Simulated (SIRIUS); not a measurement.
**A series of single points on BeSe**

System: BeSe (F-43m, 2 atoms in the cell).
Method: Kohn-Sham DFT of a periodic cell, PBEsol, dojo-sr-pbesol-0.4.1-standard, no spin polarisation (SIRIUS 7.12.0).

The 7 runs differ only in the geometry, by an even scaling of the cell at fixed fractional positions. The structure derives from an entry of the Crystallography Open Database.

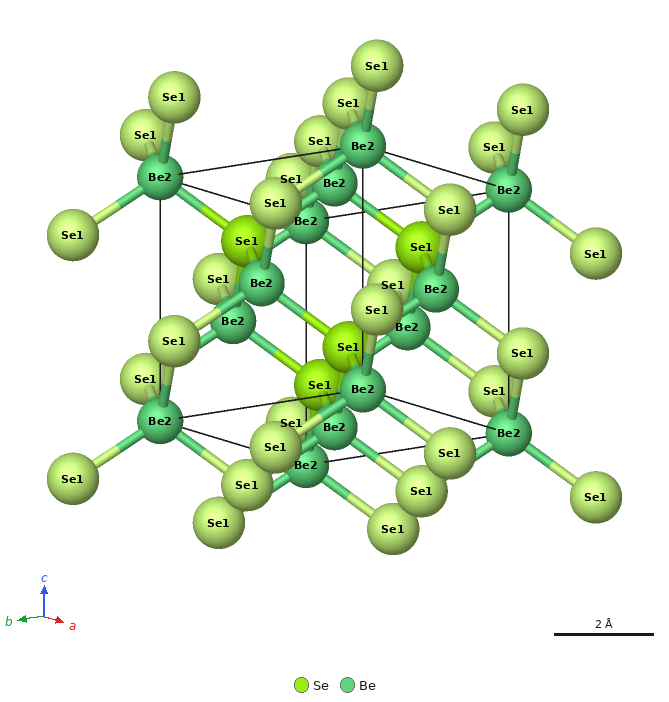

Figure 1. The structure of run 4 (ball-and-stick view of the cell 4 times as large as that of the calculation, set on its symmetry axes, seen at an oblique angle; neighbours outside the cell are drawn fainter; atoms are numbered from 1 in the order of the input). An atom can appear more than once, as a periodic image.

### Input of run 4
```
{
  "control": {
    "processing_unit": "cpu",
    "verbosity": 2,
    "num_bands_to_print": 17,
    "print_forces": true,
    "print_stress": true
  },
  "parameters": {
    "electronic_structure_method": "pseudopotential",
    "xc_functionals": ["XC_GGA_X_PBE_SOL", "XC_GGA_C_PBE_SOL"],
    "gk_cutoff": 9.4,
    "pw_cutoff": 18.8,
    "ngridk": [9, 9, 9],
    "shiftk": [0, 0, 0],
    "smearing": "fermi_dirac",
    "smearing_width": 0.0018374661,
    "num_bands": 17,
    "num_mag_dims": 0,
    "num_dft_iter": 100,
    "energy_tol": 1e-08,
    "density_tol": 1e-06
  },
  "iterative_solver": {
    "type": "davidson",
    "min_tolerance": 1e-10
  },
  "mixer": {
    "type": "anderson",
    "beta": 0.7,
    "max_history": 8
  },
  "settings": {
    "tol_ne": 1e-10,
    "pseudo_grid_cutoff": 6.5
  },
  "unit_cell": {
    "lattice_vectors": [
      [0.0, 4.790455725926, 4.790455725926],
      [4.790455725926, 0.0, 4.790455725926],
      [4.790455725926, 4.790455725926, 0.0]
    ],
    "atom_coordinate_units": "lattice",
    "atom_types": ["Se", "Be"],
    "atom_files": {
      "Se": "Se.json",
      "Be": "Be.json"
    },
    "atoms": {
      "Se": [
        [0.75, 0.75, 0.75]
      ],
      "Be": [
        [0.0, 0.0, 0.0]
      ]
    }
  }
}
```

Command:
```bash
upf_to_json Se.upf
upf_to_json Be.upf
OMP_NUM_THREADS=1 sirius.scf --input=sirius.json --output=out.json --task=0
```

Run 3 differs from it as follows:
```diff
-      [0.0, 4.790455725926, 4.790455725926],
-      [4.790455725926, 0.0, 4.790455725926],
-      [4.790455725926, 4.790455725926, 0.0]
+      [0.0, 4.758304047529, 4.758304047529],
+      [4.758304047529, 0.0, 4.758304047529],
+      [4.758304047529, 4.758304047529, 0.0]
```

### Results, with one run withheld

| run | volume per atom (Å³) | free energy per atom, from the lowest run given (meV) | pressure (GPa) | gap on the mesh (eV) |
| --- | --- | --- | --- | --- |
| 1 | 15.313 | 42.22 | 9.35 | 2.33 |
| 2 | 15.639 | 25.57 | 7.03 | 2.38 |
| 3 | 15.965 | ? | ? | ? |
| 4 | 16.290 | 5.34 | 3.01 | 2.48 |
| 5 | 16.616 | 0.98 | 1.27 | 2.52 |
| 6 | 16.942 | 0.00 | −0.31 | 2.56 |
| 7 | 17.268 | 2.09 | −1.75 | 2.60 |

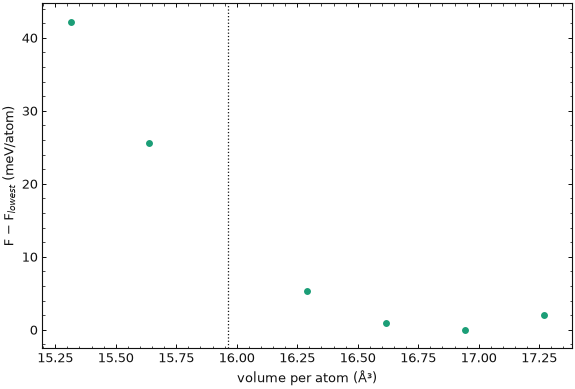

Figure 2. Free energy per atom of the runs given; the dotted line marks run 3.

Estimate the energy of run 3 from the others.

A cubic polynomial in V^(−2/3) (the Birch–Murnaghan form), fitted to the 6 runs given, misses them by at most 0.01 meV per atom. With x = V^(−2/3) − 0.15542 Å⁻², it reads F = 4.7819 + 2812.3 x + 4.0726e+05 x² − 2.1301e+05 x³ (meV per atom). At run 3 it gives 13.40 meV per atom, and the run itself gives 13.41. The slope of the fit gives a pressure −dF/dV of 4.94 GPa there, and the run prints 4.93 GPa. The fit has its minimum at 16.879 Å³ per atom, where V d²F/dV² gives 79.8 GPa: the bulk modulus at this level, since symmetry fixes the shape and the positions. The gap on the mesh goes, without turning, from 2.33 eV in run 1 to 2.60 eV in run 7; run 3 has 2.43 eV. These are gaps of this functional on this mesh, which can miss the band edges; they aren't the measured gap.

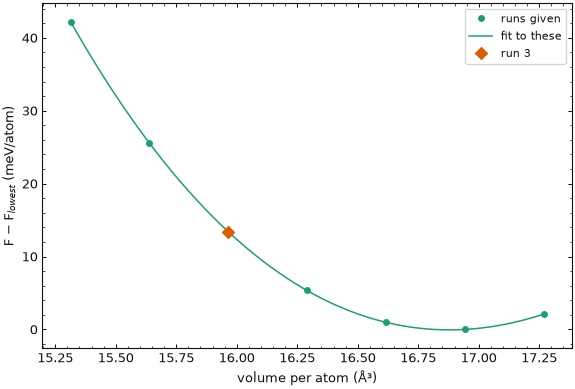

Figure 3. The fit and the withheld run.

### Some lines of the output (run 3)
```
[...]
[find] band gap (eV)                  :       2.43352815
[find] Efermi                         :       0.35039448
[find] Total energy                   :    -135.05067179 (Ha),    -270.10134357 (Ry)
[find] Free energy (E-TS)             :    -135.05067179 (Ha),    -270.10134357 (Ry)
[find] band gap (eV)                  :       2.43328446
[find] Efermi                         :       0.34921630
[find] Total energy                   :    -135.05067179 (Ha),    -270.10134358 (Ry)
[find] Free energy (E-TS)             :    -135.05067179 (Ha),    -270.10134358 (Ry)
[find] band gap (eV)                  :       2.43330806
[find] Efermi                         :       0.34921326
[find] band gap (eV)                  :       2.43331899
[find] Efermi                         :       0.34920934
[find] band gap (eV)                  :       2.43331736
[find] Efermi                         :       0.34920930
```

Cost: 7 timed runs behind this (PBEsol single point; inputs of 2 atoms) took 24 to 26 s of wall time each (median 26 s), on one thread of Intel Xeon Platinum 8488C (Sapphire Rapids). The hosts were shared with other jobs.
